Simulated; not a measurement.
**Ta8N: geometry relaxation (part 2 of 3)**

Ta8N (slab, 18 atoms in the cell); DFT PBE+D3(BJ), scalar-relativistic, plane waves, PAW, no spin polarisation; cutoff 420 eV, 3×3×1 k-mesh, Gaussian smearing of 0.1 eV. The structure derives from an entry of the Crystallography Open Database. The input holds or restrains some coordinates. It belongs to a series of runs on one base structure; here: 1 N2 a cell, flat, over a Ta atom of a lower plane.

Geometry of the input (Å; fractional positions):
```
5.9137  0.0000  0.0000
0.0000  5.9137  0.0000
0.0000  0.0000  24.2724
Ta 0.2500  0.2500  0.3296
Ta 0.2500  0.7500  0.3296
Ta 0.7500  0.2500  0.3296
Ta 0.7500  0.7500  0.3296
Ta 0.5000  0.5000  0.4157
Ta 0.5000  0.0000  0.4157
Ta 0.0000  0.5000  0.4157
Ta 0.0000  0.0000  0.4157
Ta 0.7500  0.7500  0.5077
Ta 0.7500  0.2500  0.5077
Ta 0.2500  0.7500  0.5077
Ta 0.2500  0.2500  0.5077
Ta 0.0000  0.0000  0.5912
Ta 0.0000  0.5000  0.5912
Ta 0.5000  0.0000  0.5912
Ta 0.5000  0.5000  0.5912
N  0.7500  0.7500  0.7073
N  0.6123  0.6250  0.7073
```

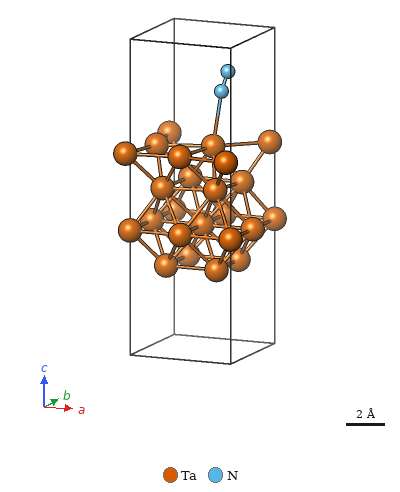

Fig. 1: The geometry at step 14 of the log (ball-and-stick view of the cell of the calculation, with the vacuum cut short, seen slightly off an axis).

Output, continued
```
SCF iter   1: F=—  HF=-159677.281087 eV  |F-HF|=—  |Δ(HF+E_count)|=         —  Δρ=9.32e-3  dr2=6.04e-1  ethr=2.75e-4  p=0.118 e·Å  D=2.52e-2 V/Å  ΔV_dip=-0.61 eV  dr2_dipole=3.03e-2  V_vac-E_F(+/−)=3.95/4.56 eV  ⟨swp⟩=2.0  Hψ=2380  notcnv=0  defer=11
efield: sawtooth ramp at fractional position 0.9985 (handed on by an earlier solve), width 0.0400; the density the first Hamiltonian is built on has a dipole p = 0.118 e·Å; the dipole correction subtracts the counter field D = 2.52e-2 V/Å, which shifts the + side's vacuum level by -0.61 eV against the − side's; the planar-averaged density in the ramp window peaks in size at 5.3e-6 e/Å³
preconditioner: auto → LDOS  [insulator: Δε(μ)=0.102 eV  Ē_g=3.826 eV  σ=0.100 eV  W_gap=0.51  n_scr=140 (ndim 8)  ℏωp=12.0 eV  f_vac=0.532  D(μ)=15.34/eV (n_scr^D=84)  ε∞_Penn≈10.8  β→1.0]
SCF iter   2: F=—  HF=-159677.264596 eV  |F-HF|=—  |Δ(HF+E_count)|=   1.65e-2  Δρ=5.07e-3  dr2=2.72e-1  ethr=2.75e-4  p=0.069 e·Å  D=1.47e-2 V/Å  ΔV_dip=-0.36 eV  dr2_dipole=8.26e-4  V_vac-E_F(+/−)=4.20/4.55 eV  ⟨swp⟩=3.0  Hψ=1208  notcnv=0  defer=11
SCF iter   3: F=—  HF=-159677.206924 eV  |F-HF|=—  |Δ(HF+E_count)|=   5.77e-2  Δρ=2.15e-3  dr2=4.26e-2  ethr=1.25e-4  p=0.112 e·Å  D=2.38e-2 V/Å  ΔV_dip=-0.58 eV  dr2_dipole=1.56e-4  V_vac-E_F(+/−)=3.99/4.57 eV  ⟨swp⟩=3.0  Hψ=1036  notcnv=0  defer=16
SCF iter   4: F=—  HF=-159677.200118 eV  |F-HF|=—  |Δ(HF+E_count)|=   6.81e-3  Δρ=6.63e-4  dr2=3.94e-3  ethr=1.95e-5  p=0.109 e·Å  D=2.33e-2 V/Å  ΔV_dip=-0.57 eV  dr2_dipole=1.97e-5  V_vac-E_F(+/−)=4.00/4.57 eV  ⟨swp⟩=3.0  Hψ=855  notcnv=0  defer=16
SCF iter   5: F=—  HF=-159677.199546 eV  |F-HF|=—  |Δ(HF+E_count)|=   5.72e-4  Δρ=1.36e-4  dr2=2.13e-4  ethr=1.81e-6  p=0.108 e·Å  D=2.29e-2 V/Å  ΔV_dip=-0.56 eV  dr2_dipole=7.54e-7  V_vac-E_F(+/−)=4.01/4.57 eV  ⟨swp⟩=3.0  Hψ=876  notcnv=0  defer=18
SCF iter   6: F=-159677.199572 eV  HF=-159677.199580 eV  |F-HF|=7.85e-6  |Δ(HF+E_count)|=   3.42e-5  Δρ=4.44e-5  dr2=2.80e-5  ethr=2.80e-8  p=0.107 e·Å  D=2.27e-2 V/Å  ΔV_dip=-0.55 eV  dr2_dipole=4.50e-7  V_vac-E_F(+/−)=4.02/4.57 eV  ⟨swp⟩=24.0  Hψ=7032  notcnv=0
SCF 2 converged in 6 iterations: F = -159677.199572 eV  dr2 = 2.80e-5
  greatest PAW one-centre occupation: 0.999 electrons in one spin orbital (limit 2), on the Ta atom at site 13 (counted from 0), in its partial waves of l = 0
relax step   2: F+E_penalty+E_count = -159677.19957207 eV  Δ(F+E_penalty+E_count) = -7.582e-2 eV  max|allowed force component| = 1.143e0 eV/Å  Δτ_max = 0.1981 Å  (6 SCF iters, dr2 threshold 6.11e-5 eV, accepted)
[... from here on the SCF iterations and repeated set-up lines of each step are left out, up to the last step ...]
SCF 3 converged in 5 iterations: F = -159677.252199 eV  dr2 = 4.16e-5
relax step   3: F+E_penalty+E_count = -159677.25219943 eV  Δ(F+E_penalty+E_count) = -5.263e-2 eV  max|allowed force component| = 1.727e0 eV/Å  Δτ_max = 0.1945 Å  (5 SCF iters, dr2 threshold 8.16e-5 eV, accepted)
SCF 4 converged in 6 iterations: F = -159677.322498 eV  dr2 = 1.78e-5
relax step   4: F+E_penalty+E_count = -159677.32249850 eV  Δ(F+E_penalty+E_count) = -7.030e-2 eV  max|allowed force component| = 1.111e0 eV/Å  Δτ_max = 0.2000 Å  (6 SCF iters, dr2 threshold 1.00e-4 eV, accepted)
SCF 5 converged in 6 iterations: F = -159677.376557 eV  dr2 = 6.83e-6
relax step   5: F+E_penalty+E_count = -159677.37655714 eV  Δ(F+E_penalty+E_count) = -5.406e-2 eV  max|allowed force component| = 3.022e-1 eV/Å  Δτ_max = 0.1937 Å  (6 SCF iters, dr2 threshold 1.00e-4 eV, accepted)
SCF 6 converged in 7 iterations: F = -159677.422075 eV  dr2 = 6.76e-7
relax step   6: F+E_penalty+E_count = -159677.42207521 eV  Δ(F+E_penalty+E_count) = -4.552e-2 eV  max|allowed force component| = 3.078e-1 eV/Å  Δτ_max = 0.1947 Å  (7 SCF iters, dr2 threshold 6.76e-6 eV, accepted)
SCF 7 converged in 7 iterations: F = -159677.477328 eV  dr2 = 2.15e-6
relax step   7: F+E_penalty+E_count = -159677.47732826 eV  Δ(F+E_penalty+E_count) = -5.525e-2 eV  max|allowed force component| = 5.742e-1 eV/Å  Δτ_max = 0.2000 Å  (7 SCF iters, dr2 threshold 7.01e-6 eV, accepted)
SCF 8 converged in 7 iterations: F = -159677.599304 eV  dr2 = 1.10e-5
relax step   8: F+E_penalty+E_count = -159677.59930401 eV  Δ(F+E_penalty+E_count) = -1.220e-1 eV  max|allowed force component| = 9.244e-1 eV/Å  Δτ_max = 0.1915 Å  (7 SCF iters, dr2 threshold 1.00e-4 eV, accepted)
SCF 9 converged in 7 iterations: F = -159677.606634 eV  dr2 = 3.47e-6
relax step   9: F+E_penalty+E_count = -159677.60663405 eV  Δ(F+E_penalty+E_count) = -7.330e-3 eV  max|allowed force component| = 1.151e0 eV/Å  Δτ_max = 0.1951 Å  (7 SCF iters, dr2 threshold 1.00e-4 eV, accepted)
SCF 10 converged in 7 iterations: F = -159677.602867 eV  dr2 = 2.11e-6
relax step  10: F+E_penalty+E_count = -159677.60286714 eV  Δ(F+E_penalty+E_count) = +3.767e-3 eV  max|allowed force component| = 3.518e0 eV/Å  Δτ_max = 0.1974 Å  (7 SCF iters, dr2 threshold 1.00e-4 eV, rejected (line search))
SCF 11 converged in 10 iterations: F = -159677.668284 eV  dr2 = 3.86e-10
relax step  11: F+E_penalty+E_count = -159677.66828425 eV  Δ(F+E_penalty+E_count) = -6.165e-2 eV  max|allowed force component| = 1.336e0 eV/Å  Δτ_max = 0.0951 Å  (10 SCF iters, accepted)
SCF 12 converged in 7 iterations: F = -159677.692101 eV  dr2 = 1.40e-6
relax step  12: F+E_penalty+E_count = -159677.69210110 eV  Δ(F+E_penalty+E_count) = -2.382e-2 eV  max|allowed force component| = 3.050e-1 eV/Å  Δτ_max = 0.1000 Å  (7 SCF iters, dr2 threshold 1.00e-4 eV, accepted)
SCF 13 converged in 7 iterations: F = -159677.705712 eV  dr2 = 7.79e-7
relax step  13: F+E_penalty+E_count = -159677.70571190 eV  Δ(F+E_penalty+E_count) = -1.361e-2 eV  max|allowed force component| = 9.559e-1 eV/Å  Δτ_max = 0.1449 Å  (7 SCF iters, dr2 threshold 5.81e-6 eV, accepted)
SCF 14 converged in 7 iterations: F = -159677.709317 eV  dr2 = 7.08e-7
relax step  14: F+E_penalty+E_count = -159677.70931681 eV  Δ(F+E_penalty+E_count) = -3.605e-3 eV  max|allowed force component| = 2.611e0 eV/Å  Δτ_max = 0.1964 Å  (7 SCF iters, dr2 threshold 5.71e-5 eV, accepted)
SCF 15 converged in 7 iterations: F = -159677.799538 eV  dr2 = 8.28e-7
relax step  15: F+E_penalty+E_count = -159677.79953772 eV  Δ(F+E_penalty+E_count) = -9.022e-2 eV  max|allowed force component| = 1.029e0 eV/Å  Δτ_max = 0.1946 Å  (7 SCF iters, dr2 threshold 1.00e-4 eV, accepted)
SCF 16 converged in 7 iterations: F = -159677.937752 eV  dr2 = 1.74e-6
relax step  16: F+E_penalty+E_count = -159677.93775196 eV  Δ(F+E_penalty+E_count) = -1.382e-1 eV  max|allowed force component| = 5.579e-1 eV/Å  Δτ_max = 0.1949 Å  (7 SCF iters, dr2 threshold 1.00e-4 eV, accepted)
SCF 17 converged in 6 iterations: F = -159678.125215 eV  dr2 = 1.86e-5
relax step  17: F+E_penalty+E_count = -159678.12521539 eV  Δ(F+E_penalty+E_count) = -1.875e-1 eV  max|allowed force component| = 8.726e-1 eV/Å  Δτ_max = 0.1951 Å  (6 SCF iters, dr2 threshold 4.83e-5 eV, accepted)
SCF 18 converged in 5 iterations: F = -159678.144850 eV  dr2 = 4.33e-5
relax step  18: F+E_penalty+E_count = -159678.14485039 eV  Δ(F+E_penalty+E_count) = -1.964e-2 eV  max|allowed force component| = 1.406e0 eV/Å  Δτ_max = 0.1983 Å  (5 SCF iters, dr2 threshold 1.00e-4 eV, accepted)
SCF 19 converged in 6 iterations: F = -159678.232544 eV  dr2 = 2.91e-5
relax step  19: F+E_penalty+E_count = -159678.23254403 eV  Δ(F+E_penalty+E_count) = -8.769e-2 eV  max|allowed force component| = 2.794e-1 eV/Å  Δτ_max = 0.1904 Å  (6 SCF iters, dr2 threshold 1.00e-4 eV, accepted)
SCF 20 converged in 7 iterations: F = -159678.261945 eV  dr2 = 2.51e-7
relax step  20: F+E_penalty+E_count = -159678.26194472 eV  Δ(F+E_penalty+E_count) = -2.940e-2 eV  max|allowed force component| = 2.005e-1 eV/Å  Δτ_max = 0.1402 Å  (7 SCF iters, dr2 threshold 4.88e-6 eV, accepted)
SCF 21 converged in 7 iterations: F = -159678.338477 eV  dr2 = 1.35e-6
relax step  21: F+E_penalty+E_count = -159678.33847732 eV  Δ(F+E_penalty+E_count) = -7.653e-2 eV  max|allowed force component| = 6.776e-1 eV/Å  Δτ_max = 0.1953 Å  (7 SCF iters, dr2 threshold 2.51e-6 eV, accepted)
SCF 22 converged in 6 iterations: F = -159678.209685 eV  dr2 = 4.64e-5
relax step  22: F+E_penalty+E_count = -159678.20968463 eV  Δ(F+E_penalty+E_count) = +1.288e-1 eV  max|allowed force component| = 7.763e-1 eV/Å  Δτ_max = 0.1912 Å  (6 SCF iters, dr2 threshold 1.00e-4 eV, rejected (line search))
SCF 23 converged in 9 iterations: F = -159678.368507 eV  dr2 = 4.49e-8
relax step  23: F+E_penalty+E_count = -159678.36850663 eV  Δ(F+E_penalty+E_count) = -3.003e-2 eV  max|allowed force component| = 2.532e-1 eV/Å  Δτ_max = 0.0956 Å  (9 SCF iters, accepted)
SCF 24 converged in 6 iterations: F = -159678.366751 eV  dr2 = 7.10e-6
relax step  24: F+E_penalty+E_count = -159678.36675137 eV  Δ(F+E_penalty+E_count) = +1.755e-3 eV  max|allowed force component| = 2.158e-1 eV/Å  Δτ_max = 0.1000 Å  (6 SCF iters, dr2 threshold 8.95e-6 eV, rejected (line search))
SCF iter   1: F=—  HF=-159678.383971 eV  |F-HF|=—  |Δ(HF+E_count)|=         —  Δρ=2.98e-3  dr2=4.26e-2  ethr=2.07e-4  p=-0.036 e·Å  D=-7.66e-3 V/Å  ΔV_dip=0.19 eV  dr2_dipole=8.20e-4  V_vac-E_F(+/−)=4.72/4.53 eV  ⟨swp⟩=4.0  Hψ=1404  notcnv=0  defer=53
efield: sawtooth ramp at fractional position 0.9985 (handed on by an earlier solve), width 0.0400; the density the first Hamiltonian is built on has a dipole p = -0.036 e·Å; the dipole correction subtracts the counter field D = -7.66e-3 V/Å, which shifts the + side's vacuum level by +0.19 eV against the − side's; the planar-averaged density in the ramp window peaks in size at 3.8e-6 e/Å³
preconditioner: auto → LDOS  [metal: Δε(μ)=0.024 eV  Ē_g=3.851 eV  σ=0.100 eV  W_gap=0.13  n_scr=140 (ndim 8)  ℏωp=12.0 eV  f_vac=0.538  D(μ)=22.22/eV (n_scr^D=140)  β→1.0]
SCF iter   2: F=—  HF=-159678.379300 eV  |F-HF|=—  |Δ(HF+E_count)|=   4.67e-3  Δρ=1.25e-3  dr2=1.48e-2  ethr=1.95e-5  p=-0.037 e·Å  D=-7.94e-3 V/Å  ΔV_dip=0.19 eV  dr2_dipole=1.07e-3  V_vac-E_F(+/−)=4.72/4.53 eV  ⟨swp⟩=3.0  Hψ=997  notcnv=0  defer=53
SCF iter   3: F=—  HF=-159678.375986 eV  |F-HF|=—  |Δ(HF+E_count)|=   3.31e-3  Δρ=2.62e-4  dr2=1.42e-3  ethr=6.81e-6  p=-0.036 e·Å  D=-7.66e-3 V/Å  ΔV_dip=0.19 eV  dr2_dipole=3.49e-4  V_vac-E_F(+/−)=4.71/4.53 eV  ⟨swp⟩=3.0  Hψ=850  notcnv=0  defer=53
SCF iter   4: F=—  HF=-159678.375922 eV  |F-HF|=—  |Δ(HF+E_count)|=   6.36e-5  Δρ=1.11e-4  dr2=2.18e-4  ethr=6.52e-7  p=-0.036 e·Å  D=-7.77e-3 V/Å  ΔV_dip=0.19 eV  dr2_dipole=2.13e-5  V_vac-E_F(+/−)=4.72/4.53 eV  ⟨swp⟩=3.0  Hψ=1008  notcnv=0  defer=53
SCF iter   5: F=—  HF=-159678.375909 eV  |F-HF|=—  |Δ(HF+E_count)|=   1.28e-5  Δρ=3.43e-5  dr2=1.27e-5  ethr=9.99e-8  p=-0.036 e·Å  D=-7.75e-3 V/Å  ΔV_dip=0.19 eV  dr2_dipole=1.44e-6  V_vac-E_F(+/−)=4.72/4.53 eV  ⟨swp⟩=2.8  Hψ=868  notcnv=0  defer=53
SCF iter   6: F=—  HF=-159678.376084 eV  |F-HF|=—  |Δ(HF+E_count)|=   1.75e-4  Δρ=8.95e-6  dr2=1.64e-6  ethr=5.83e-9  p=-0.036 e·Å  D=-7.75e-3 V/Å  ΔV_dip=0.19 eV  dr2_dipole=2.63e-7  V_vac-E_F(+/−)=4.72/4.53 eV  ⟨swp⟩=3.0  Hψ=934  notcnv=0  defer=53
SCF iter   7: F=—  HF=-159678.376085 eV  |F-HF|=—  |Δ(HF+E_count)|=   7.25e-7  Δρ=3.83e-6  dr2=1.99e-7  ethr=7.50e-10  p=-0.036 e·Å  D=-7.76e-3 V/Å  ΔV_dip=0.19 eV  dr2_dipole=4.20e-9  V_vac-E_F(+/−)=4.72/4.53 eV  ⟨swp⟩=2.2  Hψ=923  notcnv=0  defer=53
SCF iter   8: F=-159678.376085 eV  HF=-159678.376085 eV  |F-HF|=1.46e-8  |Δ(HF+E_count)|=   1.93e-7  Δρ=9.86e-7  dr2=2.11e-8  ethr=4.59e-11  p=-0.036 e·Å  D=-7.76e-3 V/Å  ΔV_dip=0.19 eV  dr2_dipole=1.00e-9  V_vac-E_F(+/−)=4.72/4.53 eV  ⟨swp⟩=21.2  Hψ=5774  notcnv=0
SCF 25 converged in 8 iterations: F = -159678.376085 eV  dr2 = 2.11e-8
relax step  25: F+E_penalty+E_count = -159678.37608520 eV  Δ(F+E_penalty+E_count) = -7.579e-3 eV  max|allowed force component| = 3.847e-2 eV/Å  Δτ_max = 0.0493 Å  (8 SCF iters, accepted)
WARN: The output density's exchange-correlation potential varies sharply where the density is thin. Do not read a vacuum level from v_tot or v_xc, or from such a field of the output density. On a cell that repeats whose density bears no net charge and no dipole along the vacuum's axis use v_es (v_loc + v_h of the components); under efield.dipole_correction with no amplitude use v_es + v_field, which holds any external_charges[].barrier, or the levels of the report's work_function block, which leave it out; under a non-zero efield.amplitude the vacuum is tilted and has no level; on a cell that repeats and bears such a dipole with no correction it is tilted too, and efield.dipole_correction with no amplitude gives each side of its ramp a level where efield: is served; in a cell that repeats whose density bears a net charge (total_charge, or a fill off its count) it is curved and has none; of a slab under crystal.periodic whose density bears no net charge use v_es, which has a level on each side, short of where the two are joined; of another it falls or rises all the way out and has none; of a slab beside external_charges read slab_vacuum_level instead, which it has where they leave it neutral. The grid or the basis barely resolves most such structure, and the values can differ between equally converged runs; as a rule a tighter scf.convergence.dr2_threshold does not remove it. Where the density itself ripples (under the LDA too) a higher basis.ecutwfc lessens it. The files hold the spikes' plane waves up to the density's cutoff. Files: v_tot_of_output_density and the like, and their columns of v_z.tsv (output.write_potential); v_xc_of_output_density and the like, and their columns of v_comp_z.tsv (output.write_potential_components). Measured: with its Gaussian average of σ = 0.25 Å subtracted twice, the exchange-correlation potential is over 0.1 eV at 323 of the grid points where the equally averaged density (valence and model cores) is under 1e-3 e/Å³, and 0.231 eV at the most among them, at an averaged density of 9.8e-4 e/Å³. The input density's (outcome.potential() and, of a run that writes arrays, v_tot and v_xc) is over 0.1 eV, so measured, at 325 points of its own thin density, 0.232 eV at the most. See output.write_potential in the manual, Limitations
SCF converged after 8 iterations
Free energy (F): -159678.376085 eV
Harris-Foulkes:  -159678.376085 eV  (|F-HF|=1.46e-8)
Internal energy: -159678.264183 eV  (E = F + TS)
E sigma→0 (E₀):  -159678.320134 eV
Entropy (-TS):   -0.111902 eV (-6.217 meV/atom)
Fermi energy:    3.889074 eV
Dipole field:    D = -0.007739 V/Å  (p = -0.036305 e·Å, saw-weighted, corrected)
Work function:   Φ+ = 4.7160 eV   Φ− = 4.5281 eV
Levels:          The Fermi level and band energies are counted from a zero that moves with the ramp; work functions are not
--- Per-component energies (eV) ---
  E_band       = -4901.804405
  E_kinetic    = 6066.312162
  E_local      = -203255.035928  (includes V_loc(G=0)·N_el)
  E_nonlocal   = 326.307049
  E_hartree    = 98590.339005
  E_xc         = -3589.132083
  E_vxc        = -3381.775519  (∫ρ·V_xc dr)
  E_paw        = -134594.374506  (= ΣΔE_a)
  E_vpaw       = -1836.406640  (= ΣTr[D̂ρ^β])
  E_aug_tail   = 0.002628  (compensation charges beyond the density's cutoff)
  E_efield     = 0.000140  (sawtooth field / dipole correction)
  E_vefield    = -1.889499  (∫n·V_field dr)
  E_ewald      = 76784.608704
  E_disp       = -7.291354  (pairwise vdW)
  E_smearing   = -0.111902  (= −TS)
  E_closure    = 0.000000  (closes the sum)
  Σ components = -159678.376085   (vs F -159678.376085, Δ=0.00e0)
--- Forces (eV/Å), atoms counted from 1 ---
  atom   1  Ta    -0.16489899    -0.07157002     0.33714162
  atom   2  Ta     0.19502562     0.00713515     0.36455381
  atom   3  Ta    -0.18099231    -0.00775231     0.41923068
  atom   4  Ta     0.14777481    -0.06825455     0.26950515
  atom   5  Ta    -0.00245490     0.08667036    -0.12195544
  atom   6  Ta     0.01432209     0.05051615    -0.22002654
  atom   7  Ta    -0.14729222     0.07032244    -0.56799002
  atom   8  Ta     0.12367049    -0.07340828    -0.48260715
  atom   9  Ta     0.00168695     0.01722398     0.00120996
  atom  10  Ta     0.01757887    -0.00485234    -0.03846903
  atom  11  Ta    -0.00260560     0.00859043     0.01307958
  atom  12  Ta    -0.01851509    -0.01835234    -0.01604108
  atom  13  Ta    -0.00505407    -0.01031288     0.01413424
  atom  14  Ta     0.01065342     0.00846444     0.01331500
  atom  15  Ta     0.01328815     0.00120115     0.00491325
  atom  16  Ta    -0.01536527     0.00530228     0.01023442
  atom  17  N     -0.01053837    -0.00153797    -0.03396393
  atom  18  N      0.02372830     0.00065783     0.03368437
  max |Σ_I F_I| component: 5.11e-5 eV/Å
--- Band table (eV; the first three rows and the last of 5) ---
```

The PBE+D3(BJ) relaxation behind this (18 atoms in its input) took 4 min on 4 threads of Intel Xeon 6975P-C (Granite Rapids), with a peak memory of 2.4 GiB. Launch command: `dft run input.yaml --threads 4 --pin off --max-ram 12288MiB --backend cpu --events-out ev --progress --plain --runs-dir out`. The host was shared with other jobs. The program was a development build.
